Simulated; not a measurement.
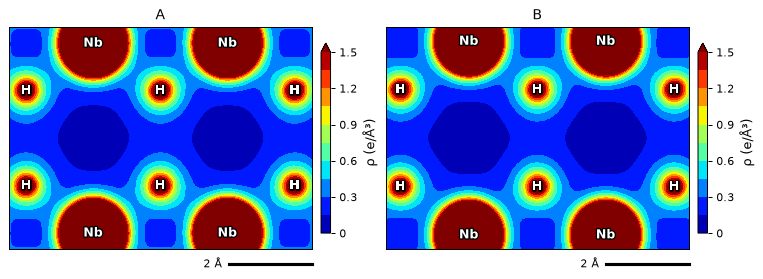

NbH$_{2}$. The valence electron density of two cells that differ in size, on the (101̄) plane of each (indices in the axes of the calculation cell), at one length scale and on one colour scale: B has 8.4 Å³ an atom and A 7.9.

Space group Fm-3m; computed without spin polarisation.

The calculation used an electronic-structure code, DFT PBE, scalar-relativistic, plane waves, PAW.

Core electrons are frozen (PAW), and the valence fields are smoothed inside the atomic spheres.

Question: What changes from the larger cell to the smaller?

Answer: From the larger cell to the smaller, the shortest Nb–H contact goes from 2.01 to 1.97 Å, and the density at its midpoint from 0.61 to 0.67 e/Å³; the pressure goes from −9 to 0.0 GPa.

Time and hardware: of two timed runs behind this (inputs of 3 atoms), the shorter took 2.1 s of wall time and the longer 7 s, on one thread of AMD EPYC 7R43 (Zen 3). The hosts were shared, and the program was a development build.
